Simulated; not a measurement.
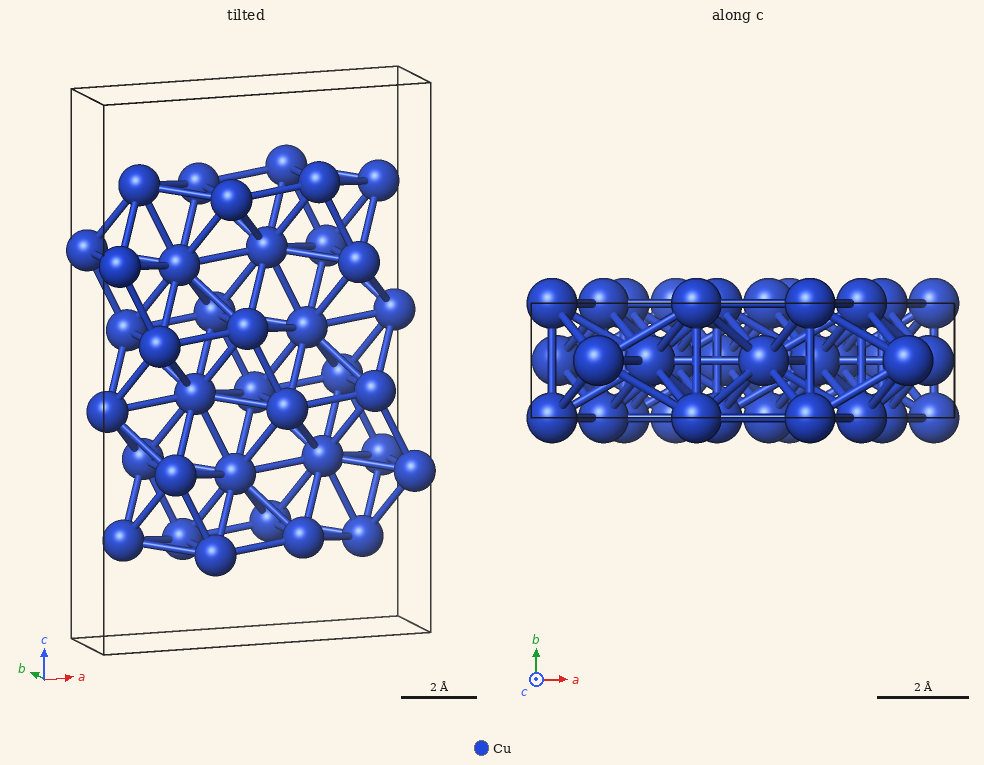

Ball-and-stick representation of a periodic structure, projected slightly off an axis and along the c axis. The box is the conventional unit cell; atoms on or close to its faces, edges and corners are drawn wherever they repeat.

Cu, space group C2/m (No. 12), a = 9.32 Å, b = 2.52 Å, c = 14.96 Å, α = 90.00°, β = 90.00°, γ = 90.00°.

Electronic-structure method: DFT PBEsol, scalar-relativistic, plane waves, PAW. Parameters: a plane-wave cutoff of 420 eV, k-points about 0.18 Å⁻¹ apart, Gaussian smearing of 0.1 eV, no spin polarisation.

**What is the band gap, if any?**

No gap: in this calculation bands cross the Fermi level.

**Would the cell expand or shrink if it could?**

The computed pressure is -2.3 GPa (stretched: it would shrink).

It derives from a structure based on an entry of the Materials Project, from which, or from its relaxed cell, a slab was cut. Earlier steps of the study, as a rule a relaxation of our own, may have changed the cell and positions, so they can lie some per cent off the listed ones. It went into a calculation with the program.

The PBEsol single point behind this (12 atoms in its input) took 44 s of wall time on 2 threads of Intel Xeon 6975P-C (Granite Rapids), with a peak memory of 1.2 GiB. Launch command: `dft run input.yaml --threads 2 --pin off --max-ram 5120MiB --backend cpu --events-out ev --progress --plain --runs-dir out`. The host was shared, and the program was a development build.
